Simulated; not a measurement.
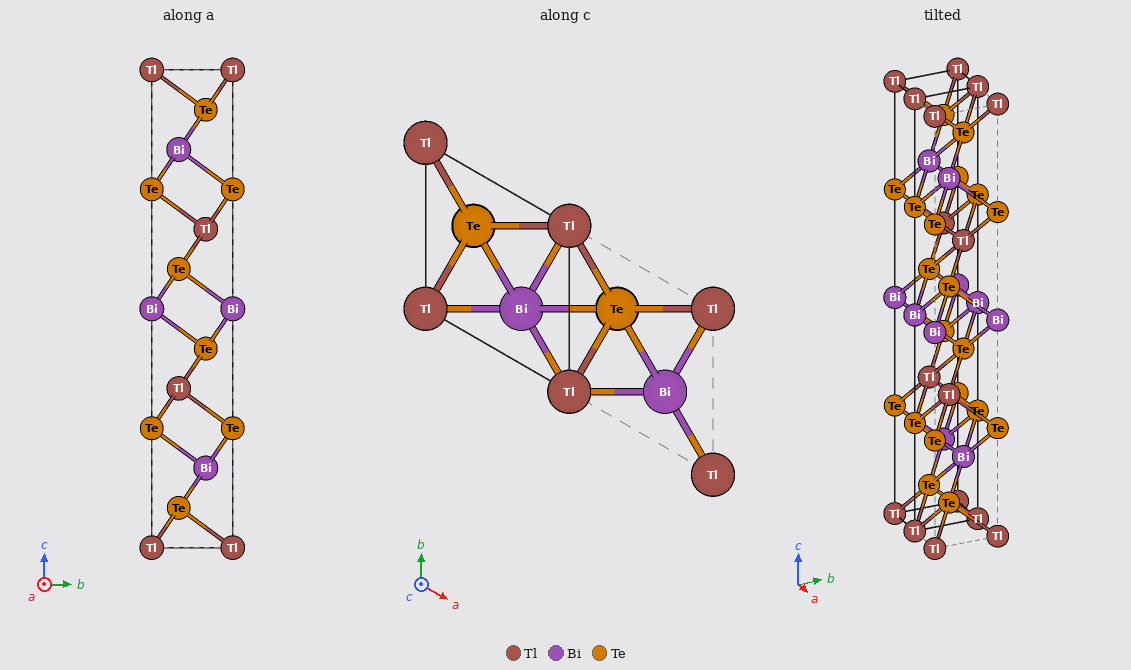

A ball-and-stick rendering, viewed along the a axis, along the c axis and slightly off an axis. A block of 2×1×1 cells is shown, with one conventional unit cell in solid outline.

Characterise what is shown.

- Formula: TlBiTe$_{2}$.
- The symmetry is that of R-3m (No. 166), on a rhombohedral (trigonal R) lattice.
- It belongs to the family called α-NaFeO₂ type.
- Cell content 3 Tl, 3 Bi, 6 Te; Z = 3.
- About every Tl there are six Te in an octahedral arrangement. The Bi atoms are each bonded to six Te in an octahedral arrangement. Each Te atom is coordinated by three Tl and three Bi in an octahedral arrangement.
- The bonds build a three-dimensional framework.

Starting structure: a structure as deposited in the Crystallography Open Database. Earlier steps of the study may have refined or changed the cell and positions. It was run through an electronic-structure code as a DFT input.

At this level of theory the cell isn't at rest (force components up to 0.8 eV/Å), so its distances can differ from those at equilibrium, the more so the softer the solid.

The PBE+D3(BJ) single point behind this (4 atoms in its input) needed 4.3 s on 2 threads of Arm Neoverse V2, with a peak memory of 0.48 GiB. Command: `dft run input.yaml --threads 2 --pin off --max-ram 5120MiB --backend cpu --events-out ev --progress --plain --runs-dir out`. The host was shared with other jobs. The program was a development build.
